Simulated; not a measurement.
C: several calculations on one system

### Vibrations

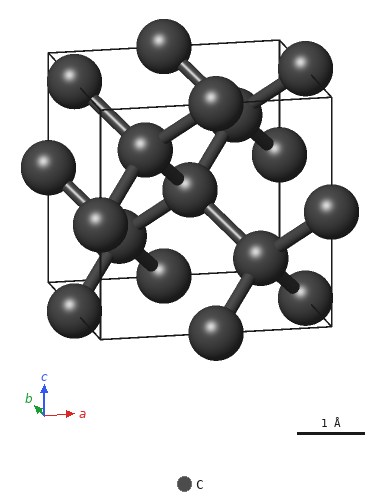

Lattice vibrations of a crystal of C, space group Fd-3m (No. 227), at the zone centre. A ball-and-stick model of the conventional cell (4 times the calculation's cell), seen slightly off an axis. Lengths and directions refer to the drawn axes.

Level of theory: DFT PBE, scalar-relativistic, plane waves, PAW. Set-up: plane-wave cutoff 420 eV; k-point mesh 12 × 12 × 12; occupations fixed; no spin polarisation.

Frequencies are those without the non-analytic (LO–TO) term.

Give the spectrum at this point.

Answer. The calculation's cell holds 2 atoms, so there are 3 optical modes, in 1 level. The optical modes span T₂g. No level is unstable.

```json
{"level": "1", "symmetry": "T₂g", "frequency (cm⁻¹)": "1290", "activity": "Raman-active"}
```

The displacement patterns (one member of each degenerate set):

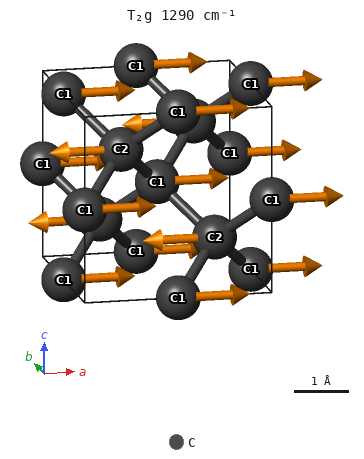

### Vibrations

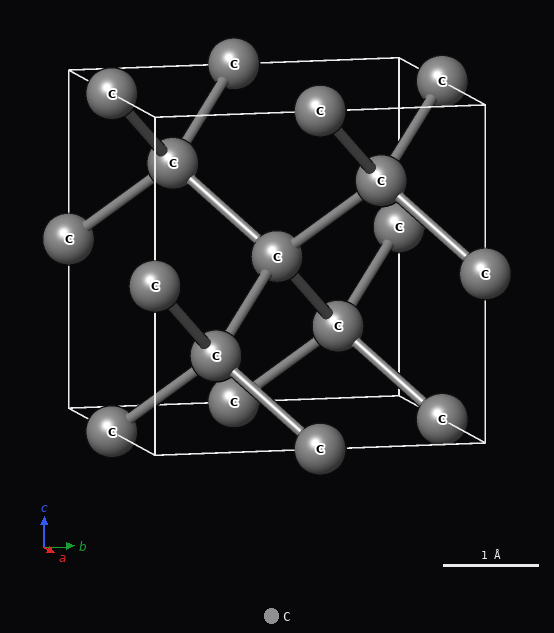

Phonons of a crystal of C at 1.02 times its rest volume, at the zone centre. The picture is a ball-and-stick view of the conventional cell (4 times the calculation's cell), seen slightly off an axis. Lengths and directions refer to the drawn axes.

Level of theory: DFT PBE, scalar-relativistic, plane waves, PAW. Settings: plane-wave cutoff 420 eV; k-point mesh 12 × 12 × 12; occupations fixed; no spin polarisation.

Frequencies are those without the non-analytic (LO–TO) term.

### List the optical modes.

The calculation's cell holds 2 atoms, so there are 3 optical modes, in 1 level. The optical modes span T₂g. No level is unstable.

```json
{"level": "1", "symmetry": "T₂g", "frequency (cm⁻¹)": "1265", "activity": "Raman-active"}
```

The modes drawn as arrows (one member of each degenerate set):

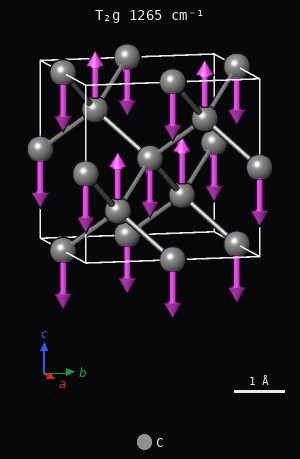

### One mode

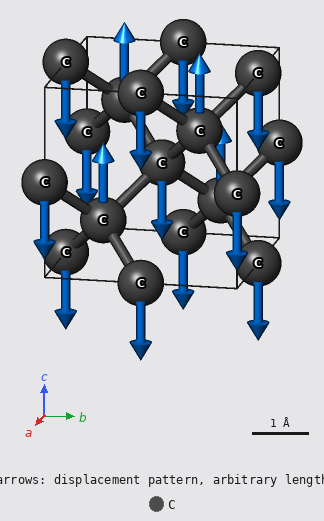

One vibrational mode of solid C relaxed at 15 GPa at the zone centre. The blue arrows are the displacements of the atoms (eigenvector over the root of the mass), of arbitrary overall length and sign. Style: ball-and-stick. Shown: the conventional cell (4 times the calculation's cell), slightly off an axis. Lengths and directions refer to the drawn axes.

Level of theory: DFT PBE, scalar-relativistic, plane waves, PAW.

The input:
```yaml
crystal:
  lattice:
    - [0.0, 1.76648936, 1.76648936]
    - [1.76648936, 0.0, 1.76648936]
    - [1.76648936, 1.76648936, 0.0]
  atoms:
    - { symbol: C, position: [0.5, 0.5, 0.5] }
    - { symbol: C, position: [0.75, 0.75, 0.75] }
basis:
  ecutwfc: 420
kpoints:
  mp_grid: { grid: [12, 12, 12] }
hamiltonian:
  xc: pbe
scf:
  occupations: { method: fixed }
output:
  eigenvalues: true
phonons:
  method: dfpt
  dielectric: true
  rigid_motions: translations
  eigenvectors: true
```

Command:
```bash
dft run input.yaml --threads 1 --pin off --max-ram 3072MiB --backend cpu --events-out ev --progress --plain --runs-dir out
```

Frequencies are those without the non-analytic (LO–TO) term.

Describe the mode and give its frequency.

This is the T₂g mode (triply degenerate; one member of the set is drawn) at 165.2 meV, the only optical level, Raman-active by symmetry. All motion is along c; atoms of one kind move against one another, with no net shift of their sublattice.

### One mode

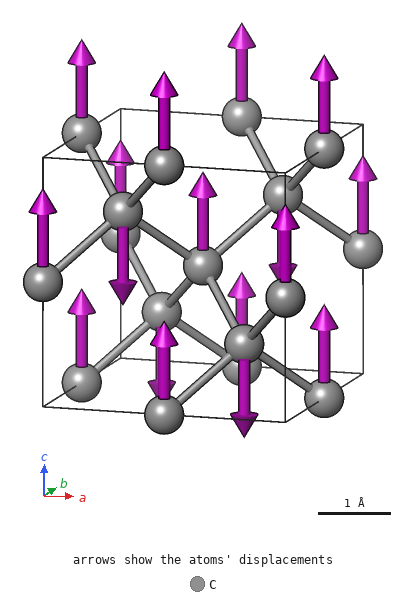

One vibrational mode of a crystal of C relaxed at 3 GPa at the zone centre. Displacements are drawn as purple arrows; their common scale and sign are arbitrary. A ball-and-stick model of the conventional cell (4 times the calculation's cell), seen slightly off an axis. Lengths and directions refer to the drawn axes.

Level of theory: DFT PBE, scalar-relativistic, plane waves, PAW.

Input
```yaml
crystal:
  lattice:
    - [0.0, 1.7817341148, 1.7817341148]
    - [1.7817341148, 0.0, 1.7817341148]
    - [1.7817341148, 1.7817341148, 0.0]
  atoms:
    - { symbol: C, position: [0.5, 0.5, 0.5] }
    - { symbol: C, position: [0.75, 0.75, 0.75] }
basis:
  ecutwfc: 420
kpoints:
  mp_grid: { grid: [12, 12, 12] }
hamiltonian:
  xc: pbe
scf:
  occupations: { method: fixed }
output:
  eigenvalues: true
phonons:
  method: dfpt
  dielectric: true
  rigid_motions: translations
  eigenvectors: true
```

Launched with:
```bash
dft run input.yaml --threads 1 --pin off --max-ram 3072MiB --backend cpu --events-out ev --progress --plain --runs-dir out
```

Frequencies are those without the non-analytic (LO–TO) term.

> Describe the mode and give its frequency.

This is the T₂g mode (triply degenerate; one member of the set is drawn) at 161.0 meV, the only optical level, Raman-active by symmetry. All motion is along c; atoms of one kind move against one another, with no net shift of their sublattice.

### Softest mode

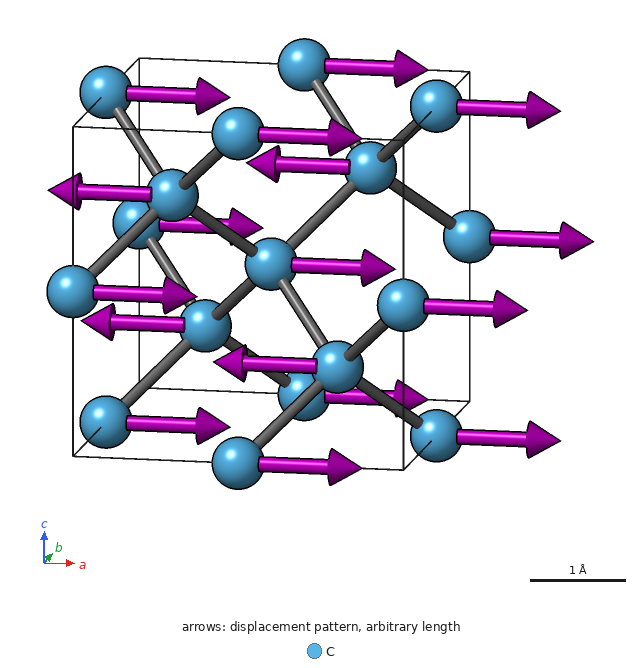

The lowest optical mode of a crystal of C at 0.98 times its rest volume, space group Fd-3m (No. 227), at the zone centre. Displacements are drawn as purple arrows; their common scale and sign are arbitrary. Style: ball-and-stick. Shown: the conventional cell (4 times the calculation's cell), slightly off an axis. Lengths and directions refer to the drawn axes.

These are results of DFT PBE, scalar-relativistic, plane waves, PAW, not measurements. Set-up: plane-wave cutoff 420 eV; k-point mesh 12 × 12 × 12; occupations fixed; no spin polarisation.

Frequencies are those without the non-analytic (LO–TO) term.

Is the structure stable against all modes at this point?

Answer. Yes: this softest mode has a real frequency, and so have all others here. That speaks for this wave vector alone: the rest of the zone isn't judged here. This is the T₂g mode (triply degenerate; one member of the set is drawn) at 39.5 THz, the only optical level, Raman-active by symmetry. All motion is along a; atoms of one kind move against one another, with no net shift of their sublattice.

Run times: 5 timed runs behind this (PBE phonon) took 12 to 13 s of wall time each (median 13 s), on one thread of Intel Xeon 6975P-C (Granite Rapids). The hosts were shared, so the times are rough. The program was a development build.
